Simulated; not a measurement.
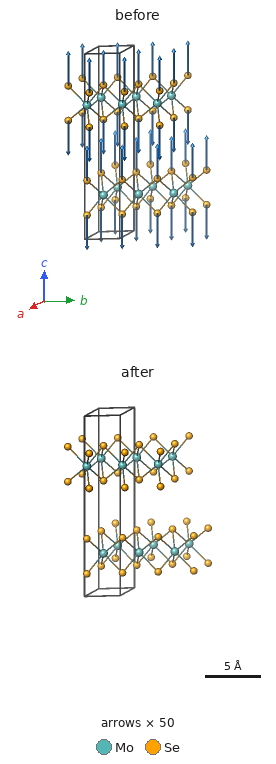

The structure of crystalline MoSe$_{2}$ (built on the MoSe2-type type) before (top) and after (bottom) a relaxation, at one scale. The blue arrows give the displacements (the part carried along by the change of the cell is left out), 50 times their true length.

The picture is a ball-and-stick view of the cell of the calculation, repeated 2 × 3 × 1 with one cell outlined, seen slightly off an axis.

Case: volume 27.364 Å^3/atom.

Computed with DFT PBE, spin-orbit coupling, plane waves, PAW. (plane-wave cutoff 420 eV; k-point mesh 8 × 8 × 2; occupations gaussian; smearing width 0.05 eV; spin-orbit; cell relaxed at fixed volume; force threshold 0.04 eV/Å; at most 40 steps)

Question: What changed between the two?

Answer: The largest moves relative to the cell, 0.067 Å, are those of Se atoms. Mo stays in place. The drawn cell changes at constant volume: a = b 3.276 → 3.321 Å (+1.4 %), c 17.663 → 17.184 Å (−2.7 %). Some distances before and after: Mo–Se 2.508 → 2.542 Å. The space group stays P6_3/mmc (No. 194). Over 3 accepted moves (4 points after the start) the energy falls by 13.2 meV per atom. Largest force component: 0.65 eV/Å at the start, 0.0012 eV/Å at the end. The pressure goes from 3.81 to −0.06 GPa. At 1 point the geometry stayed and the basis and grid were re-selected for the new cell (energy shift of less than 0.05 meV per atom at most each time). The program noted that the starting moments weren't kept. Cost: 3.6 min on 4 threads of Arm Neoverse V1, on a shared host, peak memory 1.9 GiB.

Limits of the set-up: layers or molecules are held without a dispersion correction, so their spacing is unreliable.
